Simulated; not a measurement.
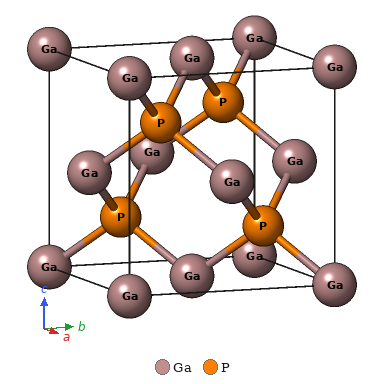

System: GaP, space group F-43m (No. 216). The picture shows the conventional cell.

Input file:
```
crystal:
  lattice:
    - [0.0, 2.6455897976, 2.6455897976]
    - [2.6455897976, 0.0, 2.6455897976]
    - [2.6455897976, 2.6455897976, 0.0]
  atoms:
    - { symbol: Ga, position: [0.0, 0.0, 0.0] }
    - { symbol: P, position: [0.75, 0.75, 0.75] }
basis:
  ecutwfc: 420
kpoints:
  mp_grid: { grid: [10, 10, 10] }
hamiltonian:
  xc: pbe
scf:
  occupations: { method: fixed }
output:
  eigenvalues: true
phonons:
  method: dfpt
  dielectric: true
  rigid_motions: translations
  eigenvectors: true
```

Command:
```bash
dft run input.yaml --threads 1 --pin off --max-ram 3072MiB --backend cpu --events-out ev --progress --plain --runs-dir out
```

Calculation: optical phonons of an insulator on the approach to the zone centre along x, y and z with the field of polar modes, imaginary frequencies are negative; plane waves with PAW datasets. Level: PBE, no spin polarisation.

wave cutoff 420 eV; k mesh 10×10×10; occupations fixed; pressure 12 GPa.

Describe the result: the polar optical modes, transverse and longitudinal, approaching the zone centre along x.

The transverse (TO, twofold) lines lie at 398.0 and the longitudinal (LO) ones at 428.4 cm⁻¹, the same along x, y and z by the cubic symmetry.

| at | frequency (cm⁻¹) | degeneracy | dipole strength ((D/Å)²/amu) |
| --- | --- | --- | --- |
| x | 398.0 | 2 | 8.64 |
| x | 428.4 | 1 | 4.32 |

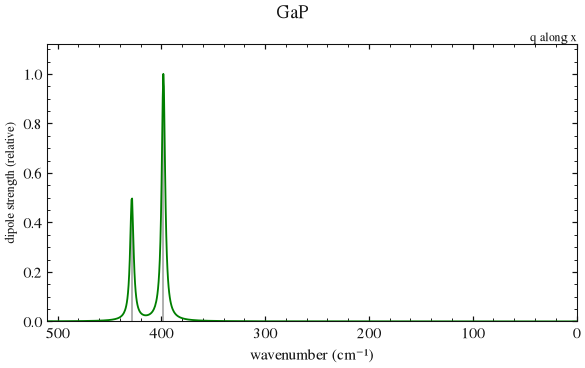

Lines are broadened by Lorentzians of 4 cm⁻¹ full width; the spectrum is scaled to its strongest line.

Limits of the calculation: response not fully shown to be converged on the k mesh.

Cost: the PBE phonon run behind this took 91 s on one thread of Arm Neoverse V1, with a peak memory of 0.61 GiB. The host was shared, and the program was a development build.
